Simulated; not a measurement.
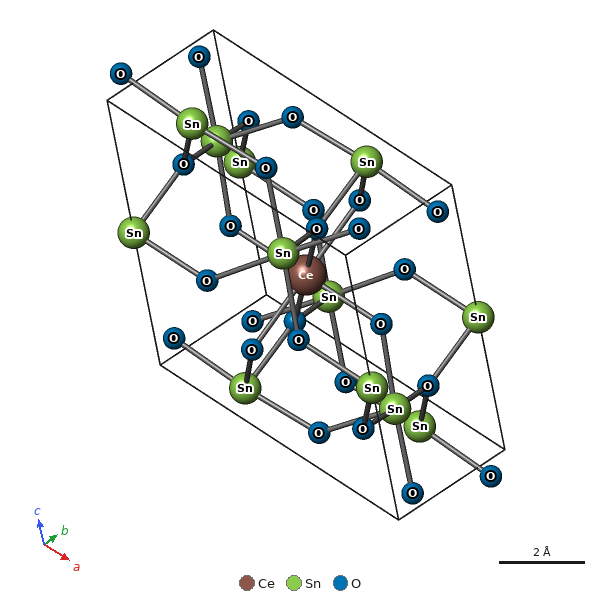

Crystal structure, ball-and-stick style, seen slightly off an axis. The edges of the supercell are marked. The host is SnO2, in a cell of 24 sites, and the cell is neutral.

> Describe the defect.

Cerium on a tin site (a substitutional impurity). It is bonded to six O in a distorted octahedral arrangement at about 2.2 Å.

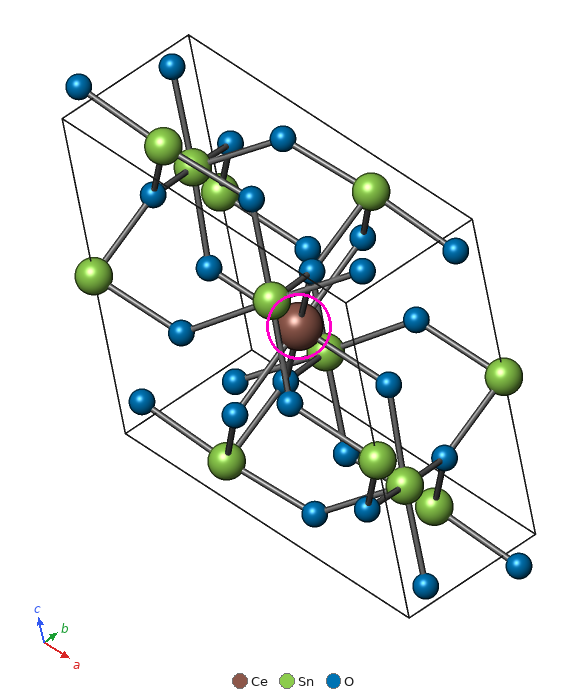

The same cell with a ring at the defect's site.

The atoms were relaxed in the host's cell with DFT PBE+U, scalar-relativistic, plane waves, PAW.

Time and hardware: the PBE+U relaxation behind this (24 atoms in its input) took 29 s of wall time on 8 threads of Arm Neoverse V1, with a peak memory of 1.8 GiB. The machine was shared, so the time is rough. The program was a development build.
